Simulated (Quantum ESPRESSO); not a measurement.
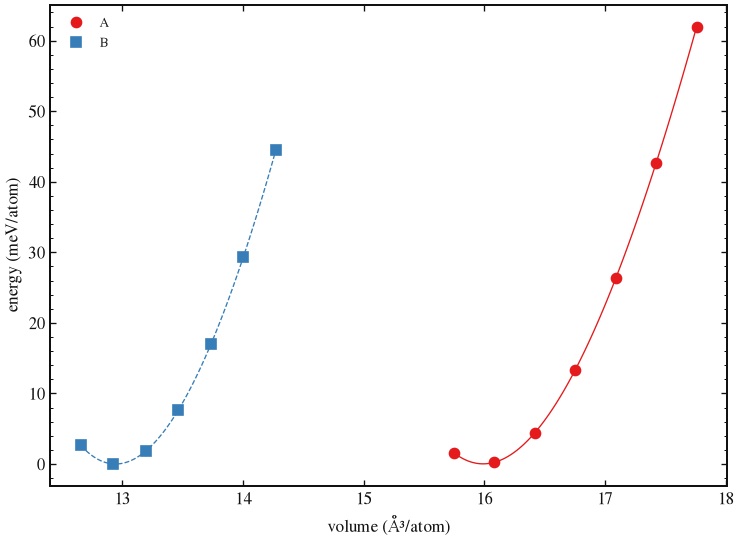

The figure compares two calculations of the energy against volume, each curve from its own zero. The first is for AlCu, space group Pm-3m (No. 221).

The cell holds 2 atoms.

Calculation (Quantum ESPRESSO 7.5): plane-wave DFT, no spin polarisation; energies at scaled volumes of the given cell, shape and fractions fixed, counted from the fit's minimum, third-order Birch-Murnaghan fit. Level: PBEsol.

k mesh 9×9×9; occupations Fermi–Dirac; smearing width 0.05 eV; potentials GBRV 1.5 PBEsol; wave cutoff 761.9 eV; density cutoff 6095 eV.

In the second, Cu is replaced by Au on all its sites, which gives AlAu in the same structure. The second calculation uses wave cutoff 612.256 eV and k mesh 8×8×8.

Which of A and B is the second calculation, and what did the change do?

Answer. A. The equilibrium volume rises from 12.95 to 15.99 Å³/atom (+23 %) and the bulk modulus rises from 127 to 132 GPa (+3.9 %).

For AlAu, limits of the calculation: spin-orbit coupling left out, heavy elements.

V0 and the bulk modulus come from third-order Birch–Murnaghan fits.

Run times: of two timed runs behind this (PBEsol equation of state; inputs of 2 atoms), the shorter took 33 s of wall time and the longer 2.2 min, on 2 MPI ranks of AMD EPYC 9R45 (Zen 5) or Intel Xeon Platinum 8259CL (Skylake/Cascade Lake). The hosts were shared with other jobs, which can slow a run.
